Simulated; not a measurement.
SrCr2As2, space group I4/mmm (No. 139), a = 4.086 Å, b = 4.086 Å, c = 12.236 Å, α = 90.00°, β = 90.00°, γ = 90.00°

```json
{"site": "Sr", "Wyckoff": "2a", "x": "0.0000", "y": "0.0000", "z": "0.0000"}
{"site": "Cr", "Wyckoff": "4d", "x": "0.0000", "y": "0.5000", "z": "0.2500"}
{"site": "As", "Wyckoff": "4e", "x": "0.0000", "y": "0.0000", "z": "0.3596"}
```

Source: the end point of a relaxation with DFT PBE, scalar-relativistic, plane waves, PAW.

**Describe the coordination of Cr.**

CrAs4: a slightly distorted tetrahedron (coordination number 4, S = 0.12; next best see-saw, S = 8.5). Bonds: 4 × Cr–As 2.44 Å. The next neighbour, not counted, lies at 2.89 Å.

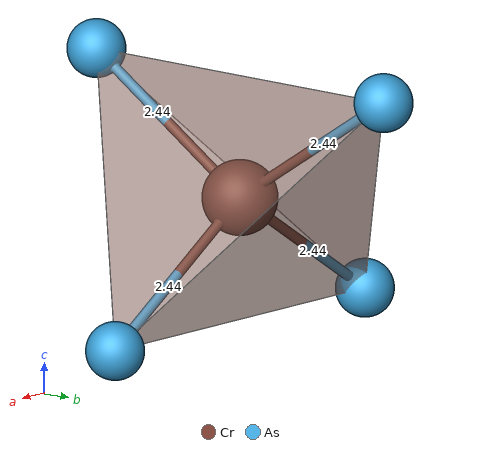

The polyhedron about Cr. Shape measures S are computed against regular polyhedra or, for capped shapes, the nearer of the equal-edge and equal-bond forms.

The PBE cell relaxation behind this (5 atoms in its input) took 7.6 min of wall time on 2 threads (processor not recorded). The program was a development build.
